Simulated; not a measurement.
Co$_{3}$Sn$_{2}$S$_{2}$

Input

```
crystal:
  lattice:
    - [2.678695, 1.5465452793, 4.3758]
    - [-2.678695, 1.5465452793, 4.3758]
    - [0.0, -3.0930905587, 4.3758]
  atoms:
    - { symbol: Co, position: [0.0, 0.0, 0.5], spin: 0.5 }
    - { symbol: Co, position: [0.5, 0.0, 0.0], spin: 0.5 }
    - { symbol: Co, position: [0.0, 0.5, 0.0], spin: 0.5 }
    - { symbol: Sn, position: [0.5, 0.5, 0.5] }
    - { symbol: Sn, position: [0.0, 0.0, 0.0] }
    - { symbol: S, position: [0.283, 0.283, 0.283] }
    - { symbol: S, position: [0.717, 0.717, 0.717] }
magnetization:
  spin_polarized: true
scf:
  occupations: { method: gaussian, width: 0.03 }
output:
  forces: true
  stress: true
  populations: true
  dos: { de: 0.01, method: tetrahedron }
  write_density: true
  write_potential: true
  elf: true
  volumetric_format: npy
hamiltonian:
  hubbard: { sites: [{ species: Co, l: d, u_eff: 2.0 }] }
  xc: pbe
kpoints:
  mp_grid: { grid: [12, 12, 12] }
```

Run with:

```sh
dft run input.yaml --threads 4 --pin off --max-ram 8192MiB --backend cpu --events-out ev --progress --plain --runs-dir out
```

Below, planes, directions and counts refer to the conventional cell (a = 5.36 Å, b = 5.36 Å, c = 13.13 Å, α = 90.00°, β = 90.00°, γ = 120.00°).

Space group R-3m; not relaxed (largest force 0.5 eV/Å); Hubbard U of 2 eV on Co d only; the program warned that a lower state may break the symmetry; spin-polarised.

These are results of DFT PBE+U, scalar-relativistic, plane waves, PAW, not measurements.

Core electrons are frozen (PAW), and the valence fields are smoothed inside the atomic spheres.

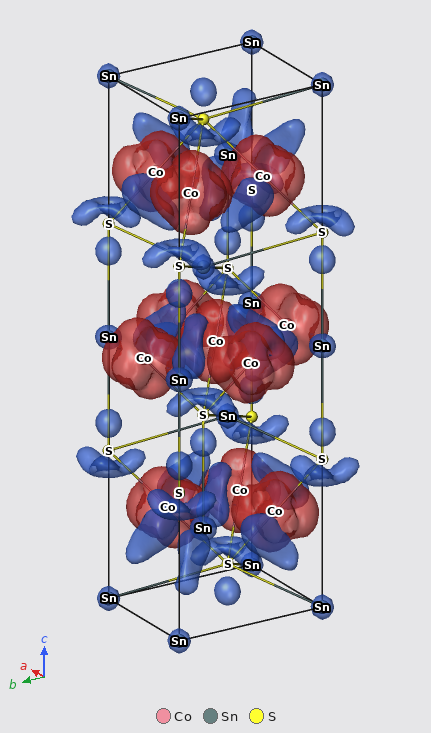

Figure 1. Isosurfaces of the spin density (up minus down) at +0.008 (red) and −0.008 e/Å³ (blue), seen at an oblique angle. Sticks mark near contacts.

> Where is the spin, and how is it ordered?

The largest spin moments sit on Co: +0.4 μB (×9) in one cell of 21 atoms: parallel moments (a ferromagnetic arrangement) in this solution. The cell of the calculation (7 atoms) carries 1.0 μB of net spin moment.

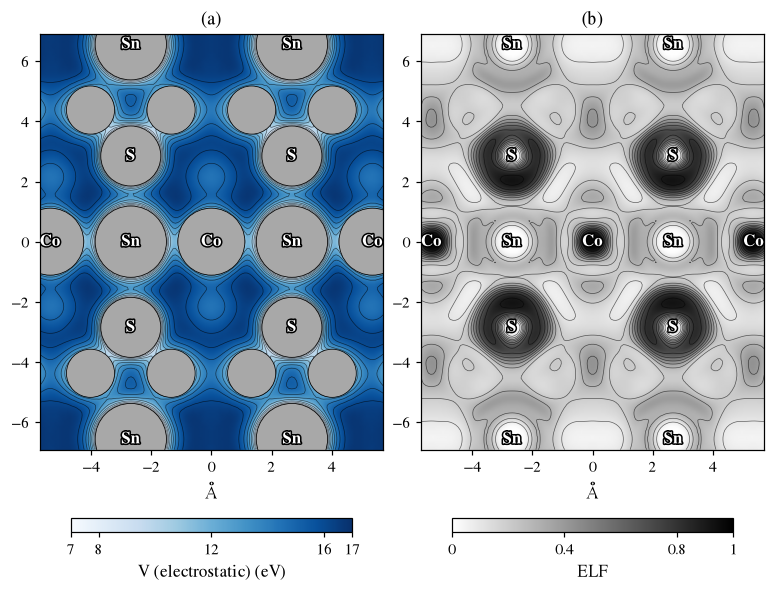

Figure 2. (a) electrostatic potential energy of an electron; (b) ELF on the (010) plane of the conventional cell. Grey discs cover the atomic cores in the potential map.

> Interpret the plot.

The section cuts through Co, Sn and S sites.
Atoms just off the plane (Co, 0.8 Å away) can leave unmarked features too.
Sn–S (2.85 Å): the ELF peaks at about 0.90 in the valence shell of S, 0.8 Å from its nucleus, and drops to about 0.20 between the two atoms.
The features right at Co lie inside the PAW spheres, where the map follows smoothed inner orbitals and isn't to be read closely.
Outside the cores the potential energy rises away from the atoms and is highest about 1.7 Å from the nearest atoms; its zero is arbitrary.

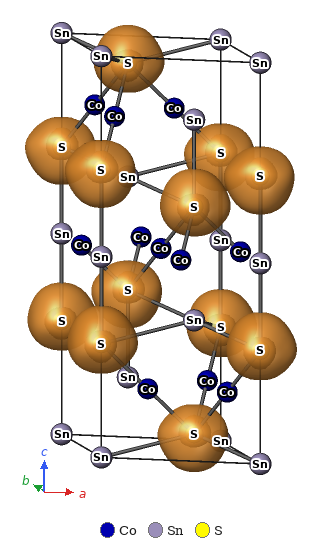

Figure 3. Isosurface of the electron localisation function at 0.65 (orange), seen slightly off an axis. Only the valence region is drawn (cores and ρ < 0.01 e/Å³ removed). Sticks mark near contacts.

> Describe the localisation domains.

The ELF exceeds this value in six regions wrapped around S (the valence shell of each), counted in one cell of 21 atoms. Any copies at cell faces, edges or corners count once.


Co–S (2.17 Å): the ELF peaks at about 0.85 in the valence shell of S, 0.8 Å from its nucleus, and is about 0.45 at the midpoint.

> Does the calculation give a band gap?

It has no gap at the Fermi level in this calculation; for some compounds with open d or f shells that is a failure of the functional, or of the magnetic order tried, and not a property.

Time and hardware: the PBE+U single point behind this (7 atoms in its input) needed 5.7 min on 4 threads of Arm Neoverse V1, with a peak memory of 6.6 GiB. The host was shared with other jobs. The program was a development build.
